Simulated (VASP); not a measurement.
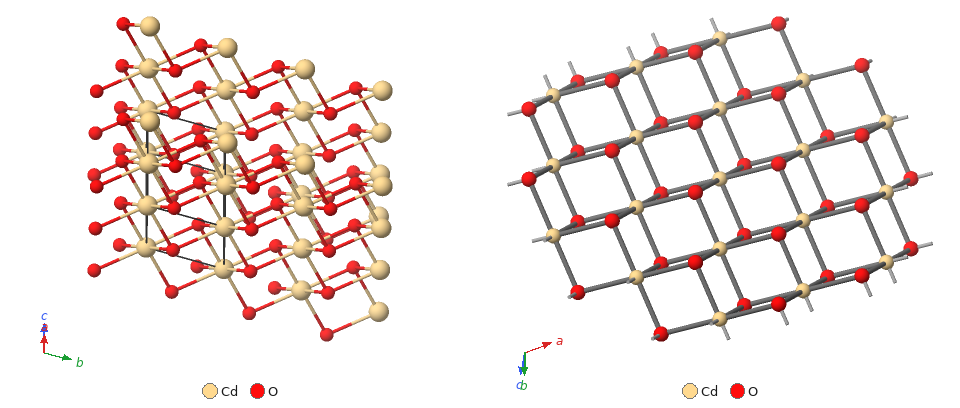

Left: the structure. Right: its underlying net. Nodes are coloured by element. One layer is drawn. Edges to nodes outside the piece are drawn as stubs.

The compound is CdO2 (space group P-3m1, No. 164), taken as a cell listed in the Materials Project, as set up for an electronic-structure calculation.

Bonds are taken as Cd–O below 2.5 Å. Simplification: prune 0- and 1-connected atoms, fold 2-connected ones into links.

The result is a binodal (3,6)-connected, two-periodic (layers) net: O is a 3-connected node; Cd is a 6-connected node, in the ratio 2:1. It is the kgd net, known from the layers of CdI2 (1T type). The layers lie parallel to (001).

```tsv
node	links	point symbol	coordination sequence
O	3	4³	3 12 9 24 15 36 21 48 27 60
Cd	6	4⁶·6⁶·8³	6 6 18 12 30 18 42 24 54 30
```

Run time: the PBE single point behind this (3 atoms in its input) took 31 s (wall time) on one MPI rank of AMD EPYC 9R45 (Zen 5). The command was `mpirun -np 1 vasp_std > vasp.out`. The host was shared, so the time is rough.
